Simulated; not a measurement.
**LaAl3Cu: densities and their changes**

Space group I4mm. The cell comes from a database of computed structures, not from a measurement.

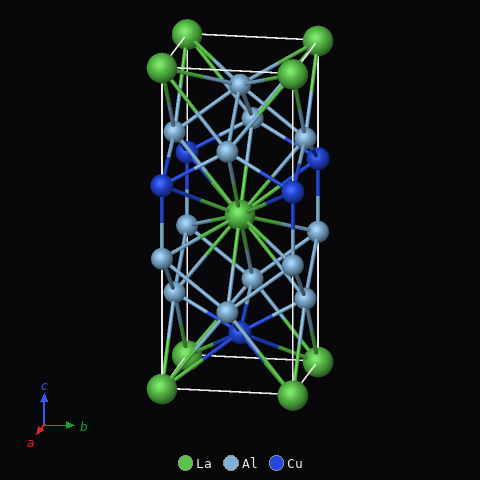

The conventional cell.

Input

```
crystal:
  lattice:
    - [0.0, -4.2798539, 0.0]
    - [4.2798539, 0.0, 0.0]
    - [-2.13992695, 2.13992695, 5.33419121]
  atoms:
    - { symbol: La, position: [0.9971919, 0.9971919, 0.9943838] }
    - { symbol: Al, position: [0.40288863, 0.40288863, 0.80577726] }
    - { symbol: Al, position: [0.24654845, 0.74654845, 0.4930969] }
    - { symbol: Al, position: [0.74654845, 0.24654845, 0.4930969] }
    - { symbol: Cu, position: [0.63082357, 0.63082357, 0.26164714] }
basis:
  ecutwfc: 420
  fft_grid_basis: typed
kpoints:
  mp_grid: { grid: [8, 8, 8] }
hamiltonian:
  xc: pbe
  pseudopotentials: { kind: paw }
scf:
  occupations: { method: gaussian, width: 0.05 }
output:
  forces: true
  stress: true
  eigenvalues: true
  bader: true
  write_density: true
  volumetric_format: npy
  elf: true
```

Command:

```sh
dft run input.yaml --threads 2 --pin off --max-ram 4096MiB --backend cpu --events-out ev --progress --plain --runs-dir out
```

The picture shows the conventional cell (a = 4.28 Å, b = 4.28 Å, c = 10.67 Å, α = 90.00°, β = 90.00°, γ = 90.00°).

Method: DFT PBE, scalar-relativistic, plane waves, PAW.

Core electrons are frozen (PAW), so the maps are meaningful between the atoms, not at the nuclei.

### 1. Bonding charge

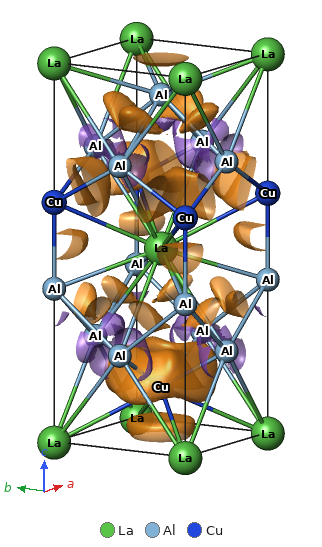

Density of the crystal less the sum of free-atom densities: orange surfaces at +0.03 and purple ones at −0.03 e/Å³, in the conventional cell seen at an oblique angle (the regions close to the nuclei are left out). Cores are masked to 1.0 Å (La), 0.8 Å (Al) and 0.9 Å (Cu).

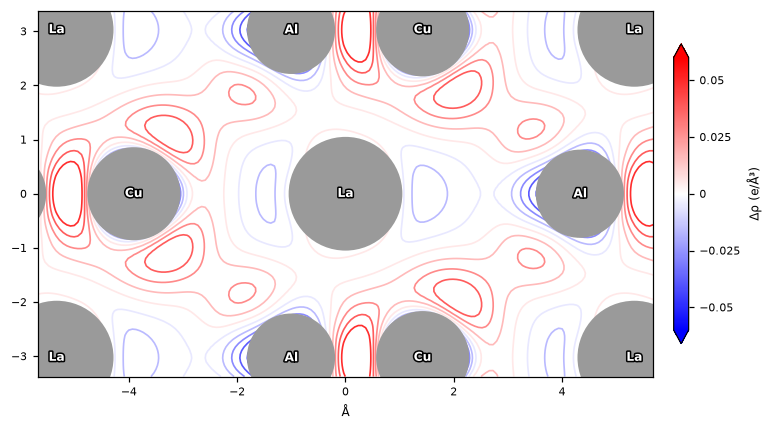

Second picture: a map on the (11̄0) plane of the conventional cell, with grey discs over the atomic cores.

Q: What does the deformation density say about the bonding?

A: Al–Cu (2.43 Å): Δρ is +0.07 e/Å³ at the midpoint.
Al–Al (2.71 Å): Δρ is +0.03 e/Å³ at the midpoint (this contact isn't in the plane drawn).
Al–La (3.19 Å): Δρ is about zero at the midpoint.
Cu–La (3.35 Å): Δρ is +0.010 e/Å³ at the midpoint.
Over the whole cell, outside the masked cores, the largest gain, 0.07 e/Å³, lies 1.2 Å from an aluminium nucleus and 1.2 Å from a copper one, and the largest loss lies at the edge of the masked core of Al.
In all about 0.19 e an atom is rearranged against the free atoms.
Bader charges: La +1.25, Al −0.23 to +0.49 and Cu −2.00 e. Among metals such charges hang on how the charge between the atoms is shared out.

### 2. One group of states

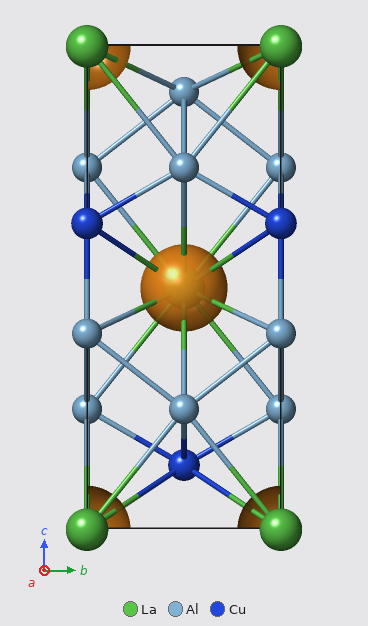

Density of the Kohn–Sham states from −16.25 to −15.84 eV about the Fermi level (a separate group of bands (semicore or deep states)), scaled to one electron a cell: orange surface at 0.1 1/Å³, in the conventional cell seen along the a axis.

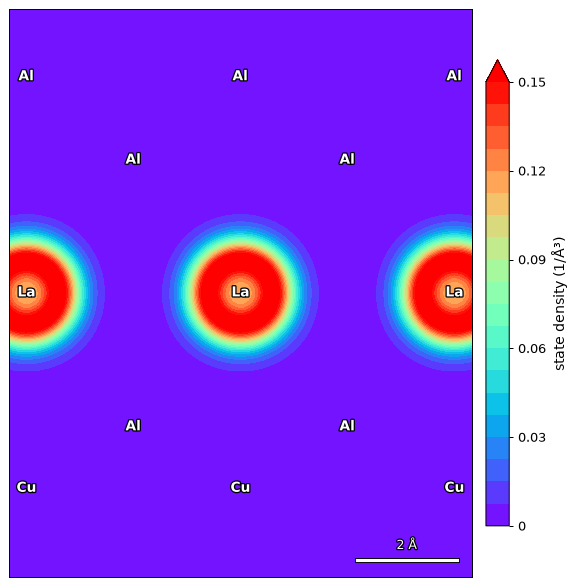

The same field as a map on the (010) plane of the conventional cell.

Q: What is the character of these states?

A: Löwdin projections on the PAW files' atomic orbitals give La 5p (95 %).
In space (atomic cells sized by Bader volumes) the density divides as La about 95 %, Al little and Cu little.
It nearly vanishes midway along the shortest Al–Cu contact.
It nearly vanishes midway along the shortest Al–Al contact.
The group holds 6 electrons when full, in the cell of the calculation (5 atoms).
Little of the density lies between the atoms' surroundings.

### 3. Taking out a sublattice

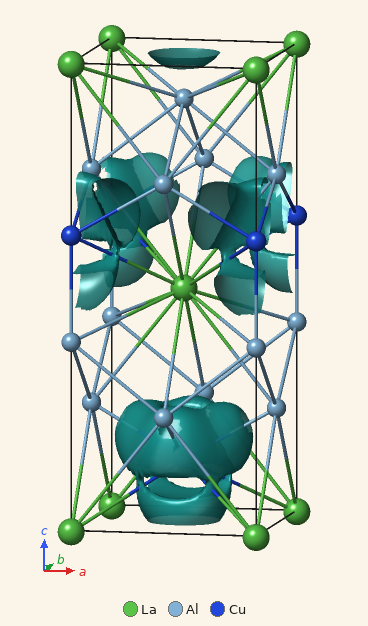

Density of the crystal less the densities of its Cu sublattice and of the rest (La and Al), each computed alone with the atoms in place (the rest without spin, the Cu sublattice with): teal surfaces at +0.03, none at −0.03 e/Å³, in the conventional cell seen slightly off an axis (the regions close to the nuclei are left out). Cores are masked to 1.0 Å (La), 0.8 Å (Al) and 0.9 Å (Cu).

Q: Which way does charge flow, and where does it go?

A: Over the whole cell, outside the masked cores, the largest gain, 0.08 e/Å³, lies 1.2 Å from an aluminium nucleus and 1.2 Å from a copper one, and the largest loss, 0.03 e/Å³, lies 1.0 Å from an aluminium nucleus.
About 0.7 e is rearranged for each Cu atom.
By Bader's partition Cu carries −2.00 e, so it takes electrons from the rest. Among metals such charges hang on how the charge between the atoms is shared out.

Q: How much energy binds the Cu sublattice to the rest, with both frozen?

A: E(crystal) − E(Cu sublattice) − E(rest) is −4.9 eV for each Cu atom (negative: bound). The references are the frozen sublattices, not the elements, so this isn't a formation energy. A moment in a sublattice run without spin would make it less negative.

Run times: 64 s (base cell), 14 s (state densities), 33 s (the rest) and 18 s (sublattice Cu), on 2 threads of Arm Neoverse N1, on a shared host.
